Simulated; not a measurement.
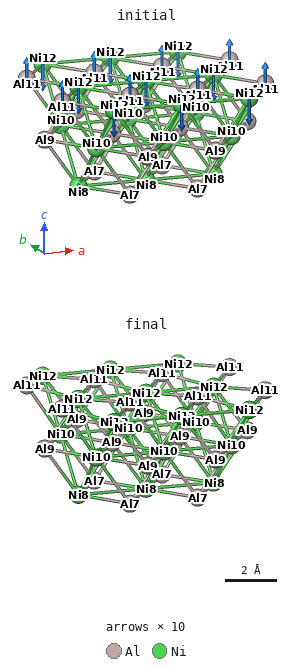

The structure of a slab of composition AlNi (cut from the Pm-3m phase) before (top) and after (bottom) a relaxation, at one scale. The blue arrows give the displacements, magnified 10 times.

Style: ball-and-stick. Shown: the atoms within 5.0 Å of the atom that moves most (axes of the 3 × 2 repeat of the cell, outlined in the plane, without the vacuum), slightly off an axis.

Case: (1 1 0) slab, atoms relaxed. The slab is the (1 1 0) face of AlNi.

All numbers below come from an electronic-structure code, DFT LDA, scalar-relativistic, plane waves, PAW.

The input:
```yaml
crystal:
  lattice:
    - [2.8327472907, 0.0, 0.0]
    - [0.0, 4.0061096373, 0.0]
    - [0.0, 0.0, 25.0152740932]
  atoms:
    - { symbol: Al, position: [0.5, 0.0, 0.2998168228] }
    - { symbol: Ni, position: [0.0, 0.5, 0.2998168228] }
    - { symbol: Al, position: [0.5, 0.5, 0.3798900937] }
    - { symbol: Ni, position: [0.0, 0.0, 0.3798900937] }
    - { symbol: Al, position: [0.5, 0.0, 0.4599633646] }
    - { symbol: Ni, position: [0.0, 0.5, 0.4599633646] }
    - { symbol: Al, position: [0.5, 0.5, 0.5400366354] }
    - { symbol: Ni, position: [0.0, 0.0, 0.5400366354] }
    - { symbol: Al, position: [0.5, 0.0, 0.6201099063] }
    - { symbol: Ni, position: [0.0, 0.5, 0.6201099063] }
    - { symbol: Al, position: [0.5, 0.5, 0.7001831772] }
    - { symbol: Ni, position: [0.0, 0.0, 0.7001831772] }
basis:
  ecutwfc: 420
kpoints:
  mp_grid: { grid: [12, 9, 1] }
hamiltonian:
  xc: lda
scf:
  occupations: { method: gaussian, width: 0.1 }
output:
  forces: true
  eigenvalues: true
  write_density: true
  write_potential: true
  elf: true
  volumetric_format: npy
relax:
  adjacent_minimum: "off"
  f_tol: 0.02
  max_steps: 60
efield:
  axis: 3
  dipole_correction: true
  ramp_width: 0.04
```

Run as
```bash
dft run input.yaml --threads 4 --pin off --max-ram 8192MiB --backend cpu --events-out ev --progress --plain --runs-dir out
```

Describe what moved and what it gained.

After 4 geometry steps the energy has fallen by 0.150 eV per cell of the calculation. Largest force component: 0.78 eV/Å at the start, 0.0031 eV/Å at the end. The largest moves relative to the structure's centre, 0.11 Å, are those of Ni2 and Ni12. Ni12 goes along the normal (−c). Largest moves by element: Ni 0.11 Å, Al 0.09 Å. The cell doesn't change. Some distances before and after: Al9–Ni12 2.453 → 2.359 Å, Ni10–Al11 2.453 → 2.535 Å, Ni10–Ni12 2.833 → 2.762 Å, Ni8–Ni10 2.833 → 2.816 Å. Among the angles between lasting bonds that change: Ni12–Al11–Ni12 180.0° → 170.6°, Ni10–Al11–Ni12 109.5° → 104.7°, Ni10–Al11–Ni12 70.5° → 67.1°. The run took 6.3 min on 4 threads of AMD EPYC (Zen 3) (shared host), peak memory 1.1 GiB.
